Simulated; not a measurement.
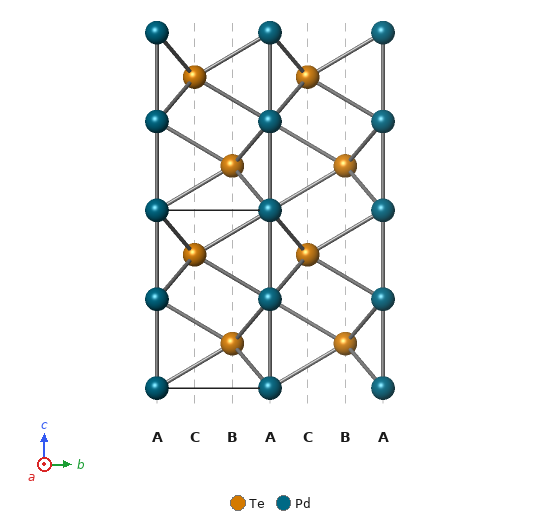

The picture looks along a close-packed row of the hexagonal mesh; c points upwards. The dashed lines mark the three columns A (0, 0), B (1/3, 2/3) and C (2/3, 1/3). The sequence starts with the first layer at or above the cell's origin.

TePd. Coordinates: the end point of a relaxation with the program, DFT PBE, scalar-relativistic, plane waves, PAW.

Question: Read off the stacking sequence over one period.

Answer: Pd(A) – Te(B) – Pd(A) – Te(C) (four layers in 5.74 Å).

Question: How are the Te layers alone stacked?

Answer: Te layers alone: BC, the hexagonal close-packed type.

Question: Which positions between or in the Te layers do the other atoms fill?

Answer: Pd: two octahedral sites, counted in one hexagonal cell.

Heights of the layers:

```csv
layer,atoms (column),height (Å),to next (Å)
1,Pd(A),0.00,1.43
2,Te(B),1.43,1.43
3,Pd(A),2.87,1.43
4,Te(C),4.30,1.43
```

Time and hardware: a run of the PBE cell relaxation behind this (4 atoms in its input) took 1.8 min (wall time) on one thread of Arm Neoverse V1. The host was shared, so the time is rough. The program was a development build.
